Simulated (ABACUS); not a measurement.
**Electronic-structure run of Ge (part 2 of 2)**

The same run, continued: Ge (Fd-3m, 2 atoms in the cell); Kohn-Sham DFT of a periodic cell, HCTH407, GBRV ultrasoft 1.5 PBE, no spin polarisation (ABACUS 3.10.1); cutoff 544.23 eV, 6×6×6 k-mesh, fermi-dirac of 0.05 eV. The structure derives from an entry of the Crystallography Open Database.

Geometry of the input (Å; fractional positions):
```
0.0000  2.8289  2.8289
2.8289  0.0000  2.8289
2.8289  2.8289  0.0000
Ge 0.7500  0.7500  0.7500
Ge 0.5000  0.5000  0.5000
```

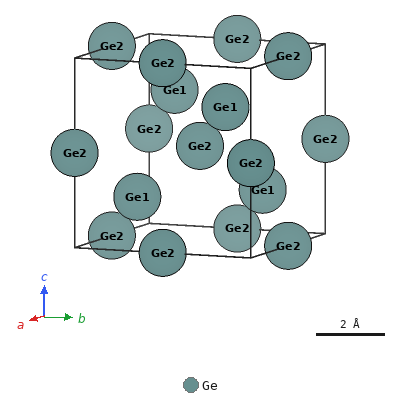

Figure 1. The structure (spheres-only view of the cell 4 times as large as that of the calculation, set on its symmetry axes, seen slightly off an axis; atoms are numbered from 1 in the order of the input).

## Log, continued
```
----------------------------------------------------------
     Energy           Rydberg                 eV
----------------------------------------------------------
 E_KohnSham     -431.8358752515      -5875.4285042369
 E_Harris       -431.6925006255      -5873.4777923750
 E_Fermi        0.6110316551         8.3135121677
----------------------------------------------------------

 PW ALGORITHM --------------- ION=   1  ELEC=   3--------------------------------

 Density error is 0.000290998097872
                          Error Threshold = 1.87383019349e-05
----------------------------------------------------------
     Energy           Rydberg                 eV
----------------------------------------------------------
 E_KohnSham     -431.8364418839      -5875.4362136663
 E_Harris       -431.6418813660      -5872.7890820177
 E_Fermi        0.6192654475         8.4255386612
----------------------------------------------------------

 PW ALGORITHM --------------- ION=   1  ELEC=   4--------------------------------

 Density error is 1.44403690637e-05
                          Error Threshold = 1.03927892097e-06
----------------------------------------------------------
     Energy           Rydberg                 eV
----------------------------------------------------------
 E_KohnSham     -431.8365546631      -5875.4377481072
 E_Harris       -431.8391447343      -5875.4729878325
 E_Fermi        0.6223496789         8.4675017812
----------------------------------------------------------

 PW ALGORITHM --------------- ION=   1  ELEC=   5--------------------------------

 Density error is 5.78902660993e-07
                          Error Threshold = 5.15727466561e-08
----------------------------------------------------------
     Energy           Rydberg                 eV
----------------------------------------------------------
 E_KohnSham     -431.8365721830      -5875.4379864767
 E_Harris       -431.8210061326      -5875.2261994956
 E_Fermi        0.6227559526         8.4730294188
----------------------------------------------------------

 PW ALGORITHM --------------- ION=   1  ELEC=   6--------------------------------

 Density error is 3.59808078271e-08
                          Error Threshold = 2.06750950355e-09
----------------------------------------------------------
     Energy           Rydberg                 eV
----------------------------------------------------------
 E_KohnSham     -431.8365725374      -5875.4379912988
 E_Harris       -431.8390821299      -5875.4721360567
 E_Fermi        0.6229074032         8.4750900102
----------------------------------------------------------

 PW ALGORITHM --------------- ION=   1  ELEC=   7--------------------------------

 Density error is 1.09181763677e-10
                          Error Threshold = 1.28502885097e-10
----------------------------------------------------------
     Energy           Rydberg                 eV
----------------------------------------------------------
 E_KohnSham     -431.8365725687      -5875.4379917251
 E_KS(sigma->0) -431.8365434428      -5875.4375954472
 E_Harris       -431.8365896619      -5875.4382242901
 E_band         -23.7010165590       -322.4688735953
 E_one_elec     -279.8012153500      -3806.8908360856
 E_Hartree      166.9831072772       2271.9217287149
 E_xc           -121.5176480480      -1653.3324210113
 E_Ewald        -197.5007581961      -2687.1356707874
 E_entropy(-TS) -0.0000582518        -0.0007925559
 E_descf        0.0000000000         0.0000000000
 E_exx          0.0000000000         0.0000000000
 E_Fermi        0.6229099942         8.4751252622
----------------------------------------------------------

 charge density convergence is achieved
 final etot is -5875.4379917 eV
 EFERMI = 8.4751252622 eV

 STATE ENERGY(eV) AND OCCUPATIONS    NSPIN == 1
 1/4 kpoint (Cartesian) = 0.0000 0.0000 0.0000 (1291 pws)
       1       -17.3720     0.00925926
       2       -17.3720     0.00925926
       3       -17.3720     0.00925926
       4       -17.3444     0.00925926
       5       -17.3444     0.00925926
       6       -17.1435     0.00925926
       7       -17.1435     0.00925926
       8       -17.1435     0.00925926
       9       -17.1378     0.00925926
      10       -17.1378     0.00925926
      11       -4.29159     0.00925926
      12        8.36908     0.00826781
      13        8.36908     0.00826781
      14        8.36908     0.00826781
      15        8.51475     0.00288534
      16        11.0195    7.35567e-25
      17        11.0195    7.35567e-25
      18        11.0195    7.35567e-25
      19        15.6172    8.53721e-65
      20        17.8834    1.76837e-84
      21        17.8834    1.76837e-84
      22        19.6540        0.00000
      23        19.6540        0.00000
      24        19.6540        0.00000

 2/4 kpoint (Cartesian) = 0.11785 0.11785 0.11785 (1315 pws)
       1       -17.3838      0.0740741
       2       -17.3838      0.0740741
       3       -17.3681      0.0740741
       4       -17.3276      0.0740741
       5       -17.3276      0.0740741
       6       -17.1630      0.0740741
       7       -17.1630      0.0740741
       8       -17.1479      0.0740741
       9       -17.1210      0.0740741
      10       -17.1210      0.0740741
      11       -3.95946      0.0740741
      12        5.26685      0.0740741
      13        7.86349      0.0740737
      14        7.86349      0.0740737
      15        9.48592    1.23034e-10
      16        11.6994    7.31369e-30
      17        11.6994    7.31369e-30
      18        12.6886    1.86943e-38
      19        16.8799    7.36218e-75
      20        16.9248    2.99773e-75
      21        16.9248    2.99773e-75
      22        18.9919        0.00000
      23        21.9119        0.00000
      24        21.9119        0.00000

 3/4 kpoint (Cartesian) = 0.23570 0.23570 0.23570 (1308 pws)
       1       -17.3932      0.0740741
       2       -17.3932      0.0740741
       3       -17.3600      0.0740741
       4       -17.3100      0.0740741
       5       -17.3100      0.0740741
       6       -17.1778      0.0740741
       7       -17.1778      0.0740741
       8       -17.1571      0.0740741
       9       -17.1099      0.0740741
      10       -17.1099      0.0740741
      11       -3.04256      0.0740741
      12        2.38275      0.0740741
      13        7.22707      0.0740741
      14        7.22707      0.0740741
      15        8.99337    2.33454e-06
      16        12.2709    7.94366e-35
      17        12.2709    7.94366e-35
      18        15.7035    1.21634e-64
      19        16.9208    3.24385e-75
      20        17.5389    1.38859e-80
      21        17.5389    1.38859e-80
      22        21.3008        0.00000
      23        24.2738        0.00000
      24        24.2738        0.00000

 4/4 kpoint (Cartesian) = 0.35355 0.35355 0.35355 (1308 pws)
       1       -17.3954      0.0370370
       2       -17.3954      0.0370370
       3       -17.3558      0.0370370
       4       -17.3050      0.0370370
       5       -17.3050      0.0370370
       6       -17.1816      0.0370370
       7       -17.1816      0.0370370
       8       -17.1618      0.0370370
       9       -17.1068      0.0370370
      10       -17.1068      0.0370370
      11       -2.24635      0.0370370
      12       0.905058      0.0370370
      13        6.99024      0.0370370
      14        6.99024      0.0370370
      15        8.77746    8.74052e-05
      16        12.2695    4.08331e-35
      17        12.2695    4.08331e-35
      18        16.1772    4.67157e-69
      19        19.4671        0.00000
      20        19.6796        0.00000
      21        19.8222        0.00000
      22        19.8222        0.00000
      23        20.8828        0.00000
      24        20.8828        0.00000

------------------------------------------------------------------------------------------
 TOTAL-FORCE (eV/Angstrom)
------------------------------------------------------------------------------------------
                       Ge1         0.0000000000         0.0000000000         0.0000000000
                       Ge2         0.0000000000         0.0000000000         0.0000000000
------------------------------------------------------------------------------------------

----------------------------------------------------------------
 TOTAL-STRESS (KBAR)
----------------------------------------------------------------
        45.9498092628         0.0000000000        -0.0000000000
         0.0000000000        45.9498092628        -0.0000000000
         0.0000000000        -0.0000000000        45.9498092628
----------------------------------------------------------------
 TOTAL-PRESSURE: 45.949809 KBAR

 --------------------------------------------
 !FINAL_ETOT_IS -5875.4379917251408187 eV
 --------------------------------------------
```

## Standard output
```
ABACUS v3.10.1

               Atomic-orbital Based Ab-initio Computation at UStc

 dft_functional readin is: GGA_XC_HCTH_407
 dft_functional in pseudopot file is: PBE
 Please make sure this is what you need

%%%%%%%%%%%%%%%%%%%%%%%%%%%%%%%%%%%%%%%%%%%%%%%%%%%%%%%%%%%%%%%%%%%%%%%%%%%%%%%%%%%%%%%%%%%%%%%%%%%%%%%%%
 Warning: the number of valence electrons in pseudopotential > 4 for Ge: [Ar] 3d10 4s2 4p2
 Pseudopotentials with additional electrons can yield (more) accurate outcomes, but may be less efficient.
 If you're confident that your chosen pseudopotential is appropriate, you can safely ignore this warning.
%%%%%%%%%%%%%%%%%%%%%%%%%%%%%%%%%%%%%%%%%%%%%%%%%%%%%%%%%%%%%%%%%%%%%%%%%%%%%%%%%%%%%%%%%%%%%%%%%%%%%%%%%

 UNIFORM GRID DIM        : 32 * 32 * 32
 UNIFORM GRID DIM(BIG)   : 45 * 45 * 45
 UNIFORM GRID DIM(DENSE) : 45 * 45 * 45
func,idGGA_XC_HCTH_407 164
 ---------------------------------------------------------
 Self-consistent calculations for electrons
 ---------------------------------------------------------
 SPIN    KPOINTS         PROCESSORS  THREADS
 1       16              4           4
 ---------------------------------------------------------
 Use plane wave basis
 ---------------------------------------------------------
 ELEMENT NATOM       XC
 Ge      2
 ---------------------------------------------------------
 Initial plane wave basis and FFT box
 ---------------------------------------------------------
 -------------------------------------------
 SELF-CONSISTENT :
 -------------------------------------------
 START CHARGE      : atomic
 ITER       ETOT/eV          EDIFF/eV         DRHO
 DA1     -5.87537111e+03   0.00000000e+00   5.0767e-02
 DA2     -5.87542850e+03  -5.73894178e-02   5.2467e-03
 DA3     -5.87543621e+03  -7.70942941e-03   2.9100e-04
 DA4     -5.87543775e+03  -1.53444093e-03   1.4440e-05
 DA5     -5.87543799e+03  -2.38369479e-04   5.7890e-07
 DA6     -5.87543799e+03  -4.82202354e-06   3.5981e-08
 DA7     -5.87543799e+03  -4.26388569e-07   1.0918e-10
----------------------------------------------------------------
 TOTAL-STRESS (KBAR)
----------------------------------------------------------------
        45.9498092628         0.0000000000        -0.0000000000
         0.0000000000        45.9498092628        -0.0000000000
         0.0000000000        -0.0000000000        45.9498092628
----------------------------------------------------------------
 TOTAL-PRESSURE: 45.949809 KBAR
```

## Key numbers

```json
{"quantity": "outcome", "value": "converged"}
{"quantity": "space group (tolerance 0.01 Å)", "value": "Fd-3m (227)"}
{"quantity": "electrons treated", "value": "28"}
{"quantity": "free energy", "value": "−5875.4380 eV"}
{"quantity": "Fermi energy of the self-consistent step", "value": "8.475 eV"}
{"quantity": "gap on the k-point mesh", "value": "0.15 eV"}
{"quantity": "pressure", "value": "4.59 GPa"}
{"quantity": "largest force (length of the vector)", "value": "under 0.001 eV/Å"}
{"quantity": "hardware", "value": "4 threads of Intel Xeon @ 2.50GHz (Skylake/Cascade Lake), 16 GiB of memory available, shared host"}
```
